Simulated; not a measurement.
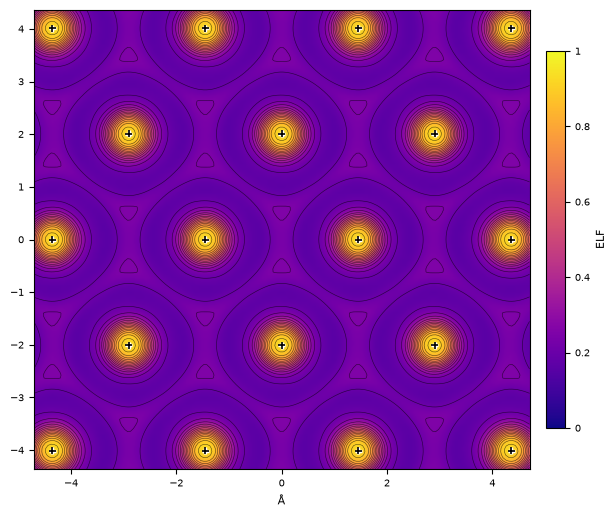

The electron localisation function on a plane through atoms (crosses mark nuclei in the plane).

Method: Kohn-Sham DFT of a periodic cell, LDA, built-in PAW.

Candidates:
A. CaSe, a = 5.83 Å, b = 5.83 Å, c = 5.83 Å, α = 90.00°, β = 90.00°, γ = 90.00°. Space group Fm-3m.
B. RbBr, a = 6.81 Å, b = 6.81 Å, c = 6.81 Å, α = 90.00°, β = 90.00°, γ = 90.00°. Space group Fm-3m.
C. Cu, a = 2.90 Å, b = 2.90 Å, c = 2.77 Å, α = 90.00°, β = 90.00°, γ = 90.00°. Space group I4/mmm; a cell that goes back to a database of computed crystals (as listed there, or changed since), not necessarily the ambient phase; computed pressure about −11 GPa in this cell.

Question: Which system is this?

Answer: Candidate C: Cu on the (101̄) plane of the conventional cell, which holds Cu. Cu–Cu (2.48 Å): the ELF is about 0.20 at the midpoint; no localised pair shows between them.

Timing: 3 timed runs behind this (LDA single point) took 0.74 to 2.7 s of wall time each, on 1 to 2 threads of various AMD EPYC and Intel Xeon processors. The hosts were shared, so the times are rough. The program was a development build.
